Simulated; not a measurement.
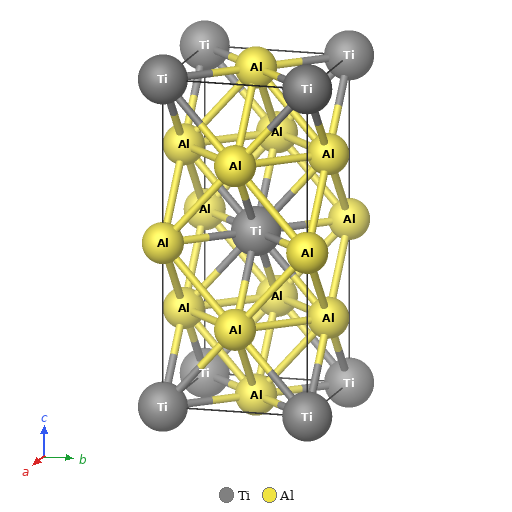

System: TiAl₃, space group I4/mmm (No. 139). The picture shows the conventional cell.

Structure:
```xyz
4
Lattice="-1.9111 1.9111 4.2807 1.9111 -1.9111 4.2807 1.9111 1.9111 -4.2807" Properties=species:S:1:pos:R:3 pbc="T T T"
Ti    0.0000    0.0000    0.0000
Al    1.9111    0.0000    2.1403
Al    0.0000    1.9111    2.1403
Al    0.0000    0.0000    4.2807
```

Calculation: all-electron LAPW DFT, no spin polarisation; energies at scaled volumes of the given cell, shape and fractions fixed, counted from the fit's minimum, third-order Birch-Murnaghan fit. Level: PBE.

- k mesh: 10×10×10
- occupations: Fermi–Dirac
- smearing width: 0.05 eV
- potentials: all electron LAPW, scalar relativistic
- program settings: basis error eV/atom 0.001

What does the calculation give for the energy and pressure against volume? The volume takes the values 14.70, 15.01, 15.32, 15.63, 15.95, 16.26, 16.57 Å³/atom.

A third-order Birch–Murnaghan fit gives V0 = 15.93 Å³/atom, B0 = 106 GPa and B′ = 4.0. The energy is 35.98 meV/atom at volume 14.70 Å³/atom and 8.01 meV/atom at 16.57 Å³/atom; the lowest computed point is at volume 15.95 Å³/atom (0.01 meV/atom). The pressure falls from 10.01 GPa at volume 14.70 Å³/atom to −3.85 GPa at 16.57 Å³/atom, and changes sign near 15.93 Å³/atom.

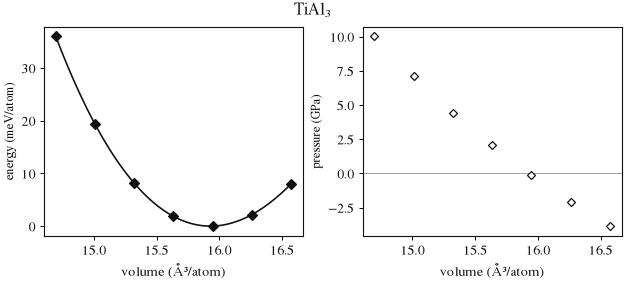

Limits of the calculation: the atomic fractions, and in a volume scan the shape, are frozen while scaling, which makes layered, chain and framework solids too stiff.

Run time: a run of the PBE equation of state behind this (4 atoms in its input) took 1.8 min on 2 threads of Arm Neoverse V2. The host was shared, so the time is rough. The program was a development build.
